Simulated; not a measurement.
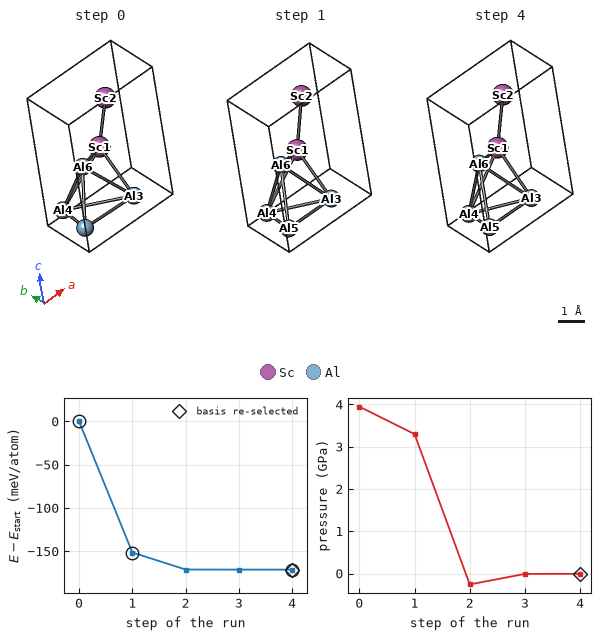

Frames of a relaxation of a crystal of ScAl$_{2}$ (set up in P1), marked on the history of the run. The picture is a ball-and-stick view of the cell of the calculation, reduced to other axes, seen slightly off an axis. Lengths and directions refer to the drawn axes.

Case: cure: more steps.

Method: DFT r2SCAN, scalar-relativistic, plane waves, PAW.

Input file:
```yaml
crystal:
  lattice:
    - [0.0, 3.7776526849, 3.7776526849]
    - [3.7776526849, 0.0, 3.7776526849]
    - [3.7776526849, 3.7776526849, 0.0]
  atoms:
    - { symbol: Sc, position: [0.5344968044, 0.4729434045, 0.4856764082] }
    - { symbol: Sc, position: [0.7748283946, 0.763475739, 0.7095597109] }
    - { symbol: Al, position: [0.1383327023, 0.1022473474, 0.1258479647] }
    - { symbol: Al, position: [0.6525124074, 0.1251003603, 0.1712215993] }
    - { symbol: Al, position: [0.1782310033, 0.6301630641, 0.1232250499] }
    - { symbol: Al, position: [0.1165045951, 0.1687079172, 0.5914234357] }
basis:
  ecutwfc: 500
kpoints:
  mp_grid: { grid: [6, 6, 6] }
hamiltonian:
  xc: r2scan
scf:
  occupations: { method: gaussian, width: 0.1 }
output:
  forces: true
  stress: true
  eigenvalues: true
relax:
  adjacent_minimum: "off"
  f_tol: 0.005
  max_steps: 100
  cell: { stress_tol: 0.05 }
```

Run as
```bash
dft run input.yaml --threads 1 --pin off --max-ram 2560MiB --backend cpu --events-out ev --progress --plain --runs-dir out
```

Describe the path.

Answer. The energy falls by 171 meV per atom in 3 accepted moves (4 points after the start). The largest force component goes from 2.4 to 0.0009 eV/Å. Pressure: 3.95 GPa at the start and −0.01 GPa at the end. The SCF was repeated once at an unchanged geometry on a basis and grid sized afresh for the cell, which shifted the energy by less than 0.05 meV per atom at most. The largest move relative to the cell is that of Al4, 0.29 Å along [1 0 −1]. By element the largest moves are Al 0.29 Å, Sc 0.16 Å. The drawn cell changes at constant volume: a = b = c 5.342 → 5.343 Å (0.0 %). Some distances before and after: Sc2–Al4 2.737 → 3.133 Å, Sc1–Al4 2.750 → 3.133 Å, Sc2–Al4 (another image) 3.483 → 3.133 Å, Sc2–Al5 3.419 → 3.133 Å. The space group (tolerance 0.01 Å) goes from P1 (No. 1) to Fd-3m (No. 227). The run took 9 min on 1 thread of Intel(R) Xeon(R) Processor @ 2.50GHz (Skylake/Cascade Lake), with other jobs on the host, peak memory 0.79 GiB. Energy changes below include the shifts from bases selected anew. From step 0 to 1: Sc and Al atoms move most (0.20 Å), volume −2.9 %, energy −151 meV per atom. From step 1 to 4: Al4 moves most (0.10 Å), volume +3.1 %, energy −19.8 meV per atom.

```
step  E − E(0), meV/atom  largest force component, eV/Å  pressure, GPa  volume, Å³/atom                      note
   0                0.00                         2.3562           3.95           17.970                          
   1             -151.35                         0.6252           3.30           17.445                          
   2             -171.01                         0.0096          -0.26           18.026                          
   3             -171.12                         0.0009          -0.01           17.979                          
   4             -171.12                         0.0009          -0.01           17.979  same geometry, new basis
```
